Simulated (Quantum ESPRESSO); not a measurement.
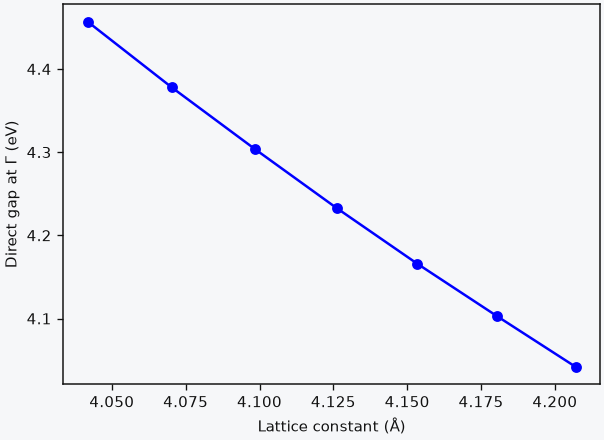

Direct gap at Γ.

System: CsCl-type RbBr, space group Pm-3m, 2 atoms in the cell. The cell is scaled uniformly. Level of theory: PBE, SSSP 1.3 efficiency PBE, no spin polarisation, no spin-orbit coupling, 7×7×7 k mesh, 816 eV cutoff; code Quantum ESPRESSO 7.5.

Q: How does this gap move from a = 4.042 Å to a = 4.207 Å?

A: Γ falls by 0.42 eV.

Q: What is the deformation potential dE/d ln V?

A: A straight line against ln V has a slope of −3.5 eV at Γ.

The values:
| cell | Γ (eV) | pressure (GPa) |
| --- | --- | --- |
| a = 4.042 Å | 4.46 | 2.1 |
| a = 4.070 Å | 4.38 | 1.6 |
| a = 4.098 Å | 4.30 | 1.2 |
| a = 4.126 Å | 4.23 | 0.8 |
| a = 4.153 Å | 4.17 | 0.5 |
| a = 4.180 Å | 4.10 | 0.2 |
| a = 4.207 Å | 4.04 | −0.1 |

The smallest gap over all k points computed is 4.33, 4.25, 4.17, 4.10, 4.04, 3.97 and 3.91 eV in turn; it lies up to 0.13 eV under the lowest value plotted. Spin-orbit coupling is left out, which matters for Br. LDA, GGA and most meta-GGA functionals understate gaps. The usual form of RbBr is rocksalt. A mesh with an odd division misses points of the zone boundary, where a smaller gap can lie.

Run times: 6 timed runs behind this (PBE single point; inputs of 2 atoms) took 21 to 23 s of wall time each (median 22 s), on one thread of Arm Neoverse V1. The hosts were shared with other jobs.
